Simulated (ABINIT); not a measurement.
**Run report: AlRu, phonon calculation (part 2 of 2)**

Continued. System: AlRu (2 atoms in the cell). Method: Kohn-Sham DFT of a periodic cell, PBE with D3, unnamed-code PAW PBE default generated set, frozen core, no spin polarisation (ABINIT 10.8.3); cutoff 419.06 eV, 12×12×12 k-mesh, methfessel-paxton of 0.1 eV. The structure derives from an entry of the Crystallography Open Database.

Geometry of the input (Å; fractional positions):
```
2.9729  0.0000  0.0000
0.0000  2.9729  0.0000
0.0000  0.0000  2.9729
Ru 0.5000  0.5000  0.5000
Al 0.0000  0.0000  0.0000
```

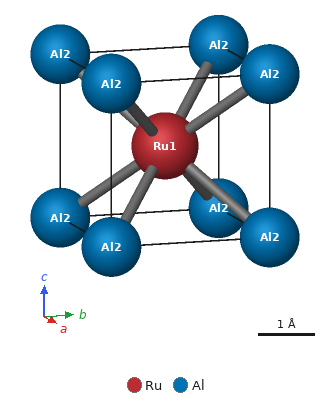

*The input geometry (ball-and-stick view of the cell of the calculation, seen slightly off an axis; atoms are numbered from 1 in the order of the input).*

The program's output, continued:
```
--- !EnergyTerms
iteration_state     : {dtset: 1, }
comment             : Components of total free energy in Hartree
kinetic             :  2.00035288897919E+01
hartree             :  2.32590051925701E+01
xc                  : -8.55046567901103E+00
Ewald energy        : -7.37695669747645E+01
psp_core            :  4.63640704294792E+00
local_psp           : -7.00532966231370E+01
PAW spherical_terms :  6.64349320400411E+00
VdWaals_dft_d       : -3.07423271672095E-02
internal            : -9.78616372747657E+01
'-kT*entropy'       : -1.35734376912055E-05
total_energy        : -9.78616508482034E+01
total_energy_eV     : -2.66295117989980E+03
...

--- !EnergyTermsDC
iteration_state     : {dtset: 1, }
comment             : '"Double-counting" decomposition of free energy'
band_energy         : -8.80684733969953E+00
Ewald energy        : -7.37695669747645E+01
psp_core            :  4.63640704294792E+00
xc_dc               : -2.18387744263171E+01
PAW spherical_terms :  1.94788740846633E+00
VdWaals_dft_d       : -3.07423271672095E-02
internal            : -9.78616366165341E+01
'-kT*entropy'       : -1.35734376912055E-05
total_energy_dc     : -9.78616501899718E+01
total_energy_dc_eV  : -2.66295116198840E+03
...

--- !EnergyTermsWithPAWCore
iteration_state     : {dtset: 1, }
comment             : 'Components of total free energy, including PAW core contributions'
Total energy        : -4.67050878480825E+03
Total energy DC     : -4.67050878415002E+03
Total energy (eV)   : -1.27091018508665E+05
Total energy DC (eV): -1.27091018490753E+05
...

 Cartesian components of stress tensor (hartree/bohr^3)
  sigma(1 1)=  5.83352665E-06  sigma(3 2)=  0.00000000E+00
  sigma(2 2)=  5.83352665E-06  sigma(3 1)=  0.00000000E+00
  sigma(3 3)=  5.83352665E-06  sigma(2 1)=  0.00000000E+00

-Cartesian components of stress tensor (GPa)         [Pressure= -1.7163E-01 GPa]
- sigma(1 1)=  1.71628279E-01  sigma(3 2)=  0.00000000E+00
- sigma(2 2)=  1.71628279E-01  sigma(3 1)=  0.00000000E+00
- sigma(3 3)=  1.71628279E-01  sigma(2 1)=  0.00000000E+00

================================================================================
== DATASET  2 ==================================================================

--- !DatasetInfo
iteration_state: {dtset: 2, }
dimensions: {natom: 2, nkpt: 868, mband: 18, nsppol: 1, nspinor: 1, nspden: 1, mpw: 536, }
cutoff_energies: {ecut:  15.4, pawecutdg:  30.8, }
electrons: {nelect:   1.90000000E+01, charge:   0.00000000E+00, occopt:   6.00000000E+00, tsmear:   3.67493222E-03, }
meta: {optdriver: 1, rfphon: 1, }
...

 mkfilename : getwfk/=0, take file _WFK from output of DATASET   1.

 Exchange-correlation functional for the present dataset will be:
  GGA: Perdew-Burke-Ernzerhof functional - ixc=11
  J.P.Perdew, K.Burke, M.Ernzerhof, PRL 77, 3865 (1996)

 Real(R)+Recip(G) space primitive vectors, cartesian coordinates (Bohr,Bohr^-1):
 R(1)=  5.6179650  0.0000000  0.0000000  G(1)=  0.1780004  0.0000000  0.0000000
 R(2)=  0.0000000  5.6179650  0.0000000  G(2)=  0.0000000  0.1780004  0.0000000
 R(3)=  0.0000000  0.0000000  5.6179650  G(3)=  0.0000000  0.0000000  0.1780004
 Unit cell volume ucvol=  1.7731157E+02 bohr^3
 Angles (23,13,12)=  9.00000000E+01  9.00000000E+01  9.00000000E+01 degrees
 setup1 : take into account q-point for computing boxcut.

 Coarse grid specifications (used for wave-functions):

 getcut: wavevector=  0.0000  0.0000  0.0000  ngfft=  20  20  20
         ecut(hartree)=     15.400   => boxcut(ratio)=   2.01523

 Fine grid specifications (used for densities):

 getcut: wavevector=  0.0000  0.0000  0.0000  ngfft=  30  30  30
         ecut(hartree)=     30.800   => boxcut(ratio)=   2.13748
--------------------------------------------------------------------------------

 ==>  initialize data related to q vector <==

 The list of irreducible perturbations for this q vector is:
    1)    idir= 1    ipert=   1
    2)    idir= 1    ipert=   2

================================================================================

 The perturbation idir=   2  ipert=   1 is
 symmetric of a previously calculated perturbation.
 So, its SCF calculation is not needed.

 The perturbation idir=   3  ipert=   1 is
 symmetric of a previously calculated perturbation.
 So, its SCF calculation is not needed.

 The perturbation idir=   2  ipert=   2 is
 symmetric of a previously calculated perturbation.
 So, its SCF calculation is not needed.

 The perturbation idir=   3  ipert=   2 is
 symmetric of a previously calculated perturbation.
 So, its SCF calculation is not needed.

--------------------------------------------------------------------------------
 Perturbation wavevector (in red.coord.)   0.000000  0.000000  0.000000
 Perturbation : displacement of atom   1   along direction   1
 Found     8 symmetries that leave the perturbation invariant.
 symkpt : the number of k-points, thanks to the symmetries,
 is reduced to   196 .

--------------------------------------------------------------------------------

--------------------------------------------------------------------------------

 dfpt_looppert : total number of electrons, from k and k+q
  fully or partially occupied states are    1.900000E+01 and    1.900000E+01.
 Initialisation of the first-order wave-functions :
  ireadwf=   0

--- !BeginCycle
iteration_state: {dtset: 2, }
solver: {iscf: 7, nstep: 80, nline: 3, wfoptalg: 10, }
tolerances: {tolvrs: 1.00E-07, }
...

     iter   2DEtotal(Ha)        deltaE(Ha) residm    vres2
-ETOT  1   2005.8797866301      5.170E+02 3.998E+01 3.579E+06
 ETOT  2   183.05530101494     -1.823E+03 6.474E+00 3.412E+05
 ETOT  3   4.9451388076413     -1.781E+02 3.367E+00 4.996E+03
 ETOT  4   3.0395357829447     -1.906E+00 3.749E-01 4.215E+02
 ETOT  5   2.8683410704470     -1.712E-01 8.251E-02 7.214E+01
 ETOT  6   2.8416437606487     -2.670E-02 2.130E-02 1.038E+00
 ETOT  7   2.8415796927547     -6.407E-05 6.689E-03 2.485E-01
 ETOT  8   2.8415688732884     -1.082E-05 1.865E-03 8.852E-02
 ETOT  9   2.8415518780420     -1.700E-05 5.851E-04 1.302E-02
 ETOT 10   2.8415514692291     -4.088E-07 1.659E-04 3.378E-03
 ETOT 11   2.8415513659274     -1.033E-07 6.448E-05 7.985E-04
 ETOT 12   2.8415513651079     -8.195E-10 1.647E-05 2.013E-04
 ETOT 13   2.8415513630015     -2.106E-09 1.379E-05 4.982E-05
 ETOT 14   2.8415513629201     -8.140E-11 3.555E-06 1.244E-05
 ETOT 15   2.8415513629683      4.820E-11 2.969E-06 3.118E-06
 ETOT 16   2.8415513629524     -1.592E-11 7.683E-07 7.875E-07
 ETOT 17   2.8415513629551      2.728E-12 6.396E-07 1.971E-07
 ETOT 18   2.8415513629283     -2.683E-11 1.659E-07 4.848E-08

 At SCF step   18       vres2   =  4.85E-08 < tolvrs=  1.00E-07 =>converged.
================================================================================

 ----iterations are completed or convergence reached----

 Mean square residual over all n,k,spin=   59.561E-12; max=  16.586E-08

 2DEtotal=    0.2841551363E+01 Ha. Also 2DEtotal=    0.773225516744E+02 eV
    (2DErelax=   -1.4860816382E+03 Ha. 2DEnonrelax=    1.4889231895E+03 Ha)
    (  non-var. 2DEtotal :    2.8399871742E+00 Ha)

--------------------------------------------------------------------------------
 Perturbation wavevector (in red.coord.)   0.000000  0.000000  0.000000
 Perturbation : displacement of atom   2   along direction   1
 Found     8 symmetries that leave the perturbation invariant.
 symkpt : the number of k-points, thanks to the symmetries,
 is reduced to   196 .

--------------------------------------------------------------------------------

--------------------------------------------------------------------------------

 dfpt_looppert : total number of electrons, from k and k+q
  fully or partially occupied states are    1.900000E+01 and    1.900000E+01.
 Initialisation of the first-order wave-functions :
  ireadwf=   0

--- !BeginCycle
iteration_state: {dtset: 2, }
solver: {iscf: 7, nstep: 80, nline: 3, wfoptalg: 10, }
tolerances: {tolvrs: 1.00E-07, }
...

     iter   2DEtotal(Ha)        deltaE(Ha) residm    vres2
-ETOT  1   5.2063619200599     -2.009E+01 3.265E+00 6.099E+03
 ETOT  2   3.0996854221230     -2.107E+00 5.219E-01 1.065E+03
 ETOT  3   2.6742410120391     -4.254E-01 5.270E-02 1.278E+01
 ETOT  4   2.6689349300723     -5.306E-03 2.435E-02 7.277E-01
 ETOT  5   2.6686836340060     -2.513E-04 3.471E-03 9.383E-02
 ETOT  6   2.6686676842217     -1.595E-05 2.916E-03 1.460E-02
 ETOT  7   2.6686671399190     -5.443E-07 5.511E-04 3.623E-03
 ETOT  8   2.6686669631477     -1.768E-07 4.645E-04 8.838E-04
 ETOT  9   2.6686669441660     -1.898E-08 1.031E-04 2.111E-04
 ETOT 10   2.6686669441321     -3.396E-11 8.005E-05 5.279E-05
 ETOT 11   2.6686669440414     -9.071E-11 1.883E-05 1.325E-05
 ETOT 12   2.6686669440338     -7.613E-12 1.428E-05 3.303E-06
 ETOT 13   2.6686669440395      5.695E-12 3.489E-06 8.251E-07
 ETOT 14   2.6686669440361     -3.340E-12 2.582E-06 2.065E-07
 ETOT 15   2.6686669440346     -1.506E-12 6.401E-07 5.152E-08

 At SCF step   15       vres2   =  5.15E-08 < tolvrs=  1.00E-07 =>converged.
================================================================================

 ----iterations are completed or convergence reached----

 Mean square residual over all n,k,spin=   24.009E-11; max=  64.014E-08

 2DEtotal=    0.2668666944E+01 Ha. Also 2DEtotal=    0.726181269760E+02 eV
    (2DErelax=   -2.2626677813E+01 Ha. 2DEnonrelax=    2.5295344757E+01 Ha)
    (  non-var. 2DEtotal :    2.6686406984E+00 Ha)

================================================================================

 ---- first-order wavefunction calculations are completed ----

 ==> Compute Derivative Database <==

  Dynamical matrix, in cartesian coordinates,
   if specified in the inputs, asr has been imposed
     j1       j2             matrix element
  dir pert dir pert     real part    imaginary part

   1    1   1    1         0.0847063224         0.0000000000
   1    1   1    2        -0.0847063224         0.0000000000

   2    1   2    1         0.0847063224         0.0000000000
   2    1   2    2        -0.0847063224         0.0000000000

   3    1   3    1         0.0847063224         0.0000000000
   3    1   3    2        -0.0847063224         0.0000000000

   1    2   1    1        -0.0847063140         0.0000000000
   1    2   1    2         0.0847063140         0.0000000000

   2    2   2    1        -0.0847063140         0.0000000000
   2    2   2    2         0.0847063140         0.0000000000

   3    2   3    1        -0.0847063140         0.0000000000
   3    2   3    2         0.0847063140         0.0000000000

  Phonon wavevector (reduced coordinates) :  0.00000  0.00000  0.00000
 Phonon energies in Hartree :
   0.000000E+00  0.000000E+00  0.000000E+00  1.477154E-03  1.477154E-03
   1.477154E-03
 Phonon frequencies in cm-1    :
   0.000000E+00  0.000000E+00  0.000000E+00  3.241978E+02  3.241978E+02
   3.241978E+02

== END DATASET(S) ==============================================================
================================================================================

 -outvars: echo values of variables after computation  --------
            acell      5.6179649629E+00  5.6179649629E+00  5.6179649629E+00 Bohr
           etotal1    -9.7861650190E+01
           etotal2     2.6686669440E+00
            fcart1    -0.0000000000E+00 -0.0000000000E+00 -0.0000000000E+00
                      -0.0000000000E+00 -0.0000000000E+00 -0.0000000000E+00
            fcart2     0.0000000000E+00  0.0000000000E+00  0.0000000000E+00
                       0.0000000000E+00  0.0000000000E+00  0.0000000000E+00
           strten1     5.8335266460E-06  5.8335266460E-06  5.8335266460E-06
                       0.0000000000E+00  0.0000000000E+00  0.0000000000E+00
           strten2     0.0000000000E+00  0.0000000000E+00  0.0000000000E+00
                       0.0000000000E+00  0.0000000000E+00  0.0000000000E+00
           xangst      1.4864495140E+00  1.4864495140E+00  1.4864495140E+00
                       0.0000000000E+00  0.0000000000E+00  0.0000000000E+00
             xred      5.0000000000E-01  5.0000000000E-01  5.0000000000E-01
                       0.0000000000E+00  0.0000000000E+00  0.0000000000E+00
 Calculation completed.
```

File anaddb.abo:
```
.Version 10.8.3 of ANADDB
================================================================================

 -outvars_anaddb: echo values of input variables ----------------------

 Miscellaneous information :
       eivec         1
         asr         2
      chneut         0
 First list of wavevector (reduced coord.) :
       nph1l         1
       qph1l
                     0.00000000E+00  0.00000000E+00  0.00000000E+00    1.000E+00

================================================================================

 read the DDB information and perform some checks

  ==== Info on the Cryst% object ====
 Real(R)+Recip(G) space primitive vectors, cartesian coordinates (Bohr,Bohr^-1):
 R(1)=  5.6179650  0.0000000  0.0000000  G(1)=  0.1780004  0.0000000  0.0000000
 R(2)=  0.0000000  5.6179650  0.0000000  G(2)=  0.0000000  0.1780004  0.0000000
 R(3)=  0.0000000  0.0000000  5.6179650  G(3)=  0.0000000  0.0000000  0.1780004
 Unit cell volume ucvol=  1.7731157E+02 bohr^3
 Angles (23,13,12)=  9.00000000E+01  9.00000000E+01  9.00000000E+01 degrees
 Time-reversal symmetry is present
 Reduced atomic positions [iatom, xred, symbol]:
    1)    0.5000000  0.5000000  0.5000000  Ru
    2)    0.0000000  0.0000000  0.0000000  Al

 DDB file with 3 blocks has been read.

================================================================================

 Treat the first list of vectors

  Phonon wavevector (reduced coordinates) :  0.00000  0.00000  0.00000
 Phonon energies in Hartree :
   0.000000E+00  0.000000E+00  0.000000E+00  1.477154E-03  1.477154E-03
   1.477154E-03
 Phonon frequencies in cm-1    :
   0.000000E+00  0.000000E+00  0.000000E+00  3.241978E+02  3.241978E+02
   3.241978E+02

 Eigendisplacements
 (will be given, for each mode : in cartesian coordinates
   for each atom the real part of the displacement vector,
   then the imaginary part of the displacement vector - absolute values smaller than 1.0d-7 are set to zero)
  Mode number    1   Energy    0.000000E+00
 Attention : low frequency mode.
   (Could be unstable or acoustic mode)
   1  0.00000000E+00  0.00000000E+00 -2.06979600E-03
      0.00000000E+00  0.00000000E+00  0.00000000E+00
   2  0.00000000E+00  0.00000000E+00 -2.06979610E-03
      0.00000000E+00  0.00000000E+00  0.00000000E+00
  Mode number    2   Energy    0.000000E+00
 Attention : low frequency mode.
   (Could be unstable or acoustic mode)
   1  0.00000000E+00  2.06979600E-03  0.00000000E+00
      0.00000000E+00  0.00000000E+00  0.00000000E+00
   2  0.00000000E+00  2.06979610E-03  0.00000000E+00
      0.00000000E+00  0.00000000E+00  0.00000000E+00
  Mode number    3   Energy    0.000000E+00
 Attention : low frequency mode.
   (Could be unstable or acoustic mode)
   1  2.06979600E-03  0.00000000E+00  0.00000000E+00
      0.00000000E+00  0.00000000E+00  0.00000000E+00
   2  2.06979610E-03  0.00000000E+00  0.00000000E+00
      0.00000000E+00  0.00000000E+00  0.00000000E+00
  Mode number    4   Energy    1.477154E-03
   1  0.00000000E+00  0.00000000E+00  1.06942367E-03
      0.00000000E+00  0.00000000E+00  0.00000000E+00
   2  0.00000000E+00  0.00000000E+00 -4.00594809E-03
      0.00000000E+00  0.00000000E+00  0.00000000E+00
  Mode number    5   Energy    1.477154E-03
   1  0.00000000E+00  1.06942367E-03  0.00000000E+00
      0.00000000E+00  0.00000000E+00  0.00000000E+00
   2  0.00000000E+00 -4.00594809E-03  0.00000000E+00
      0.00000000E+00  0.00000000E+00  0.00000000E+00
  Mode number    6   Energy    1.477154E-03
   1  1.06942367E-03  0.00000000E+00  0.00000000E+00
      0.00000000E+00  0.00000000E+00  0.00000000E+00
   2 -4.00594809E-03  0.00000000E+00  0.00000000E+00
      0.00000000E+00  0.00000000E+00  0.00000000E+00

 Analysis of degeneracies and characters (maximum tolerance=1.00E-06 a.u.)
 For each vibration mode, or group of modes if degenerate,
 the characters are given for each symmetry operation (see the list in the log file).
 Symmetry characters of vibration mode #   1
       degenerate with vibration modes #   2 to    3
  3.0 -3.0 -1.0  1.0 -1.0  1.0 -1.0  1.0  1.0 -1.0 -1.0  1.0  1.0 -1.0 -1.0  1.0
 -0.0  0.0 -0.0  0.0  0.0 -0.0  0.0 -0.0  1.0 -1.0 -1.0  1.0 -1.0  1.0  1.0 -1.0
 -0.0  0.0  0.0 -0.0  0.0 -0.0 -0.0  0.0  1.0 -1.0  1.0 -1.0 -1.0  1.0 -1.0  1.0
 Symmetry characters of vibration mode #   4
       degenerate with vibration modes #   5 to    6
  3.0 -3.0 -1.0  1.0 -1.0  1.0 -1.0  1.0  1.0 -1.0 -1.0  1.0  1.0 -1.0 -1.0  1.0
  0.0 -0.0  0.0 -0.0 -0.0  0.0 -0.0  0.0  1.0 -1.0 -1.0  1.0 -1.0  1.0  1.0 -1.0
  0.0 -0.0 -0.0  0.0 -0.0  0.0  0.0 -0.0  1.0 -1.0  1.0 -1.0 -1.0  1.0 -1.0  1.0

================================================================================

 anaddb : the run completed successfully.
```
